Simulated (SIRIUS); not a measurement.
## Energy of MoP along an even scaling of the cell

System: MoP (P-6m2, 2 atoms in the cell).
Method: Kohn-Sham DFT of a periodic cell, PBEsol, dojo-sr-pbesol-0.4.1-standard, no spin polarisation (SIRIUS 7.12.0).

The 7 runs differ only in the geometry, by an even scaling of the cell at fixed fractional positions. The structure derives from an entry of the Crystallography Open Database.

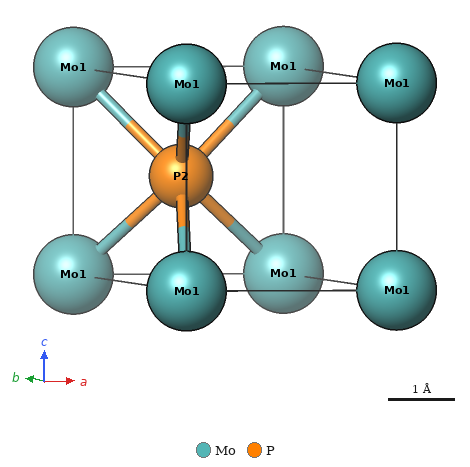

Figure 1. The structure of run 4 (ball-and-stick view of the cell of the calculation, seen at an oblique angle; atoms are numbered from 1 in the order of the input).

## Input of run 4
```
{
  "control": {
    "processing_unit": "cpu",
    "verbosity": 2,
    "num_bands_to_print": 17,
    "print_forces": true,
    "print_stress": true
  },
  "parameters": {
    "electronic_structure_method": "pseudopotential",
    "xc_functionals": ["XC_GGA_X_PBE_SOL", "XC_GGA_C_PBE_SOL"],
    "gk_cutoff": 9.0,
    "pw_cutoff": 18.0,
    "ngridk": [10, 10, 8],
    "shiftk": [0, 0, 0],
    "smearing": "fermi_dirac",
    "smearing_width": 0.0018374661,
    "num_bands": 17,
    "num_mag_dims": 0,
    "num_dft_iter": 100,
    "energy_tol": 1e-08,
    "density_tol": 1e-06
  },
  "iterative_solver": {
    "type": "davidson",
    "min_tolerance": 1e-10
  },
  "mixer": {
    "type": "anderson",
    "beta": 0.7,
    "max_history": 8
  },
  "settings": {
    "tol_ne": 1e-10,
    "pseudo_grid_cutoff": 6.5
  },
  "unit_cell": {
    "lattice_vectors": [
      [6.090587299669, 0.0, 0.0],
      [-3.045293649834, 5.274603325485, 0.0],
      [0.0, 0.0, 6.030116063681]
    ],
    "atom_coordinate_units": "lattice",
    "atom_types": ["Mo", "P"],
    "atom_files": {
      "P": "P.json",
      "Mo": "Mo.json"
    },
    "atoms": {
      "Mo": [
        [0.0, 0.0, 0.0]
      ],
      "P": [
        [0.3333333333, 0.6666666667, 0.5]
      ]
    }
  }
}
```

Command:
```bash
upf_to_json P.upf
upf_to_json Mo.upf
OMP_NUM_THREADS=1 sirius.scf --input=sirius.json --output=out.json --task=0
```

Lattice vectors (Å) and fractional positions of run 4:
```
   3.223000    0.000000    0.000000
  -1.611500    2.791200    0.000000
   0.000000    0.000000    3.191000
Mo  0.000000  0.000000  0.000000
P   0.333333  0.666667  0.500000
```

Run 6 differs from it as follows:
```diff
-      [6.090587299669, 0.0, 0.0],
-      [-3.045293649834, 5.274603325485, 0.0],
-      [0.0, 0.0, 6.030116063681]
+      [6.170735797424, 0.0, 0.0],
+      [-3.085367898806, 5.344013960606, 0.0],
+      [0.0, 0.0, 6.109468796064]
```

## Results, with one run withheld

```tsv
run	volume per atom (Å³)	free energy per atom, from the lowest run given (meV)	pressure (GPa)
1	13.492	23.30	12.31
2	13.779	6.62	6.38
3	14.066	0.00	1.07
4	14.353	2.41	−3.70
5	14.640	12.91	−7.97
6	14.927	?	?
7	15.214	54.87	−15.22
```

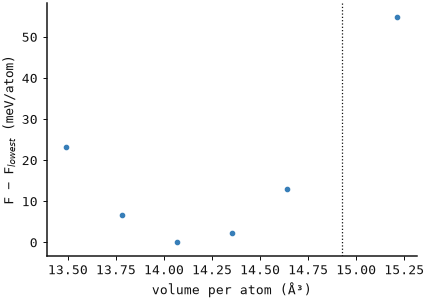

Figure 2. Free energy per atom of the runs given; the dotted line marks run 6.

What should run 6 give?

A cubic polynomial in V^(−2/3) (the Birch–Murnaghan form), fitted to the 6 runs given, misses them by under 0.01 meV per atom. With x = V^(−2/3) − 0.17022 Å⁻², it reads F = 0.44005 − 1453.9 x + 8.1674e+05 x² + 9.953e+05 x³ (meV per atom). At run 6 it gives 30.64 meV per atom, and the run itself gives 30.65. The slope of the fit gives a pressure −dF/dV of −11.78 GPa there, and the run prints −11.79 GPa. The fit has its minimum at 14.128 Å³ per atom, where V d²F/dV² gives 242 GPa. Cell shape and fractional positions are held, so this is the stiffness under even scaling; the relaxed bulk modulus wasn't computed.

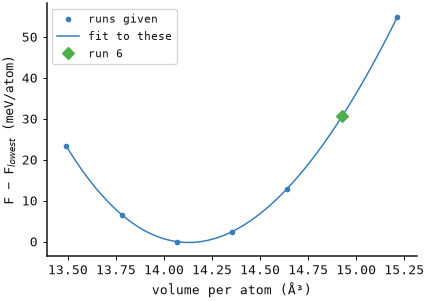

Figure 3. The fit and the withheld run.

## Some lines of the output (run 6)
```
[...]
[find] Total energy                   :     -77.25151306 (Ha),    -154.50302612 (Ry)
[find] Free energy (E-TS)             :     -77.25168083 (Ha),    -154.50336165 (Ry)
[find] Efermi                         :       0.60542024
[find] Total energy                   :     -77.25151312 (Ha),    -154.50302623 (Ry)
[find] Free energy (E-TS)             :     -77.25168092 (Ha),    -154.50336184 (Ry)
[find] Efermi                         :       0.60539741
[find] Total energy                   :     -77.25151315 (Ha),    -154.50302629 (Ry)
[find] Free energy (E-TS)             :     -77.25168094 (Ha),    -154.50336188 (Ry)
[find] Efermi                         :       0.60540194
[find] Total energy                   :     -77.25151314 (Ha),    -154.50302629 (Ry)
[find] Free energy (E-TS)             :     -77.25168095 (Ha),    -154.50336189 (Ry)
[find] Efermi                         :       0.60539699
[find] Free energy (E-TS)             :     -77.25168095 (Ha),    -154.50336190 (Ry)
[find] Efermi                         :       0.60539830
```

Time and hardware: 7 timed runs behind this (PBEsol single point; inputs of 2 atoms) took 33 to 41 s of wall time each (median 37 s), on one thread of Intel Xeon 6975P-C (Granite Rapids). The hosts were shared, so the times are rough.
